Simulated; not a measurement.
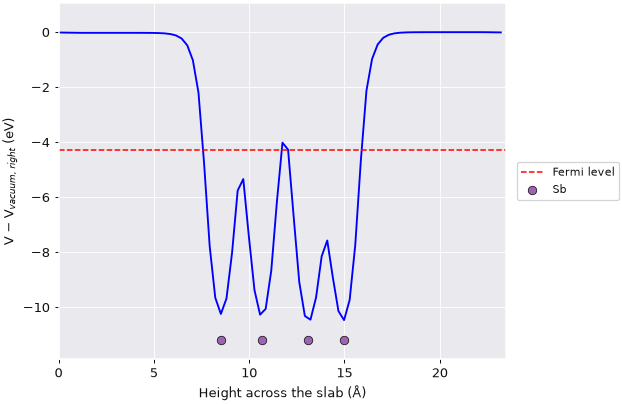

Plane-averaged electrostatic potential energy of an electron across the slab; circles at the bottom mark the heights of the atoms (positions after relaxation).

System: a (110) slab cut from Sb (Pm-3m), 4 atoms in the cell. Starting structure of the relaxation:

```xyz
4
Lattice="3.0617 0.0000 0.0000 0.0000 4.3300 0.0000 0.0000 0.0000 23.4949" Properties=species:S:1:pos:R:3 pbc="T T T"
Sb    0.0000    2.1650    8.5000
Sb    0.0000    0.0000   10.6650
Sb    0.0000    2.1650   12.8300
Sb    0.0000    0.0000   14.9949
```

DFT PBEsol, scalar-relativistic, plane waves, PAW, no spin polarisation, 9×7×1 k mesh, 420 eV cutoff, Gaussian smearing of 0.1 eV.

> What is the work function?

The work function is 4.28 eV on the top face and 4.25 eV on the bottom face. The two vacuum levels nearly agree, so the slab has next to no dipole along its normal.

> How thick are slab and vacuum?

The outermost atoms are 6.5 Å apart, which leaves 17.0 Å of vacuum in a cell 23.5 Å high.

The PBEsol relaxation behind this (4 atoms in its input) took 78 s of wall time on one thread (processor not recorded). The program was a development build.
